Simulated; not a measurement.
HfS2 (3 atoms in the cell), run with an electronic-structure code.

```
crystal:
  lattice:
    - [3.334879892, 0.0, 0.0]
    - [-1.667439946, 2.888090705, 0.0]
    - [0.0, 0.0, 7.2130131442]
  atoms:
    - { symbol: Hf, position: [0.0, 0.0, 0.0] }
    - { symbol: S, position: [0.6666666667, 0.3333333333, 0.76395205] }
    - { symbol: S, position: [0.3333333333, 0.6666666667, 0.23604795] }
basis:
  ecutwfc: 420
kpoints:
  mp_grid: { grid: [12, 12, 6] }
hamiltonian:
  xc: pbe
  dispersion: d3bj
  hubbard: { sites: [{ species: Hf, l: d, u_eff: 20.0 }] }
scf:
  occupations: { method: gaussian, width: 0.05 }
  max_iter: 50
output:
  forces: true
  eigenvalues: true
  stress: true
```

Launched with:
```bash
dft run input.yaml --threads 1 --pin off --max-ram 2560MiB --backend cpu --events-out ev --progress --plain --runs-dir out
```

**How does the iteration go?**

The run converged; it took 10 iterations. The residual falls at every step. From the first spectrum the program read the system as an insulator and chose the Resta preconditioner. The input holds a fault (an enormous or negative U). The SCF closed all the same, which doesn't make the results meaningful for the real system.

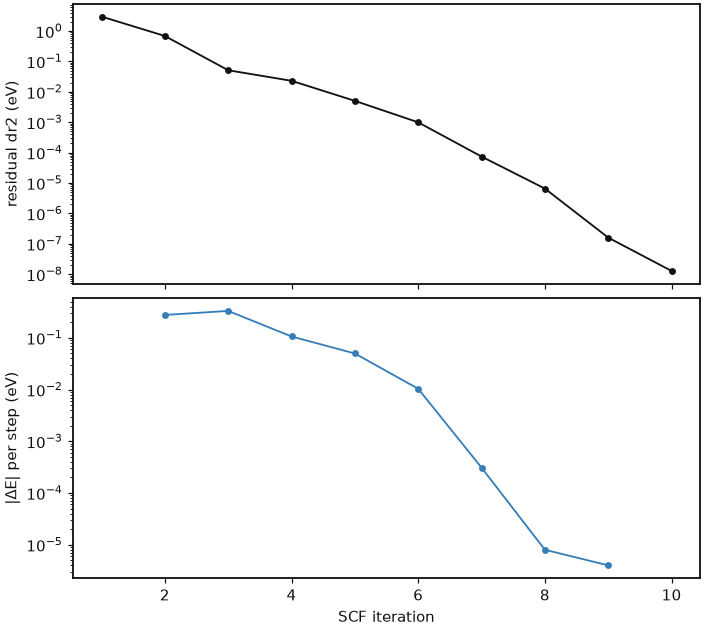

SCF iterations of a calculation: density residual dr2, step-to-step change of the Harris–Foulkes energy. Energy differences below 3 × 10⁻⁶ eV aren't drawn.

The run behind this (3 atoms in its input) took 14 s of wall time on one thread of AMD EPYC 7R43 (Zen 3), with a peak memory of 0.56 GiB. The host was shared, and the program was a development build.
